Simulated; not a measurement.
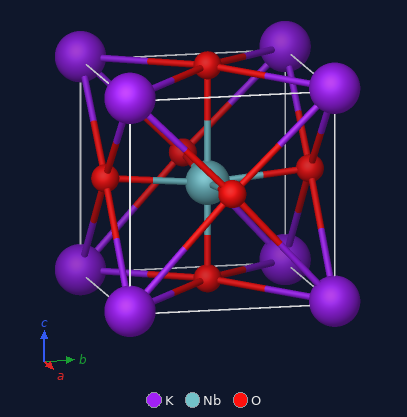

Ball-and-stick drawing of the structure, looking slightly off an axis. The conventional unit cell is drawn as a box.

KNbO3, space group P4mm (No. 99), a = 3.975 Å, b = 3.975 Å, c = 4.107 Å, α = 90.00°, β = 90.00°, γ = 90.00°. The model was built from a structure as deposited in the Crystallography Open Database. Earlier steps of the study may have refined or changed the cell and positions. A calculation with the program used it as input.

This one geometry was computed with an electronic-structure code (DFT, plane waves, PAW) at six levels of theory: r2SCANh, PBE0, PBE, r2SCAN, HSE06 and PBE with spin-orbit coupling. It was relaxed beforehand with r2SCAN.

**Which level gives the highest pressure at this volume, and what does that say about its equilibrium volume?**

Highest: PBE (4.1 GPa) and PBE with spin-orbit coupling (4.1 GPa), which points to the largest equilibrium volume. Lowest, with the smallest volume: r2SCANh (-1.8 GPa), PBE0 (-2.1 GPa) and HSE06 (-2.0 GPa). Levels within 0.5 GPa of each other can't be told apart.

**How does the band gap change with the level of theory?**

PBE with spin-orbit coupling: a gap of 1.62 eV, indirect; PBE: a gap of 1.62 eV, indirect; r2SCAN: a gap of 2.00 eV, indirect; r2SCANh: a gap of 2.77 eV, indirect; HSE06: a gap of 2.90 eV, indirect; PBE0: a gap of 3.65 eV, indirect.

**Collect the results in a table.**

| level | cutoff (eV) | k-mesh of the run's cell | gap (eV) | pressure (GPa) |
| --- | --- | --- | --- | --- |
| r2SCANh | 500 | 4×4×4 | 2.77 | -1.8 |
| PBE0 | 420 | 4×4×4 | 3.65 | -2.1 |
| PBE | 420 | 6×6×6 | 1.62 | 4.1 |
| r2SCAN | 500 | 6×6×6 | 2.00 | 0.0 |
| HSE06 | 420 | 4×4×4 | 2.90 | -2.0 |
| PBE with spin-orbit coupling | 420 | 6×6×6 | 1.62 | 4.1 |

Gaps are taken on the k-mesh, the band path or extra points of each run.

Run times: 6 timed runs behind this (inputs of 5 atoms) took 3.7 to 41 s of wall time each (median 24 s), on 4 threads of Arm Neoverse V1. Of these: PBE band structure, 3.7 s; r2SCAN single point, 4.9 s; PBE0 single point, 34 s; HSE06 single point, 35 s; r2SCANh single point, 41 s. Launch command: `dft run input.yaml --threads 4 --pin off --max-ram 7372MiB --backend cpu --events-out ev --progress --plain --runs-dir out`. The times give a sense of scale, and aren't a controlled comparison. The hosts were shared, and the program was a development build.
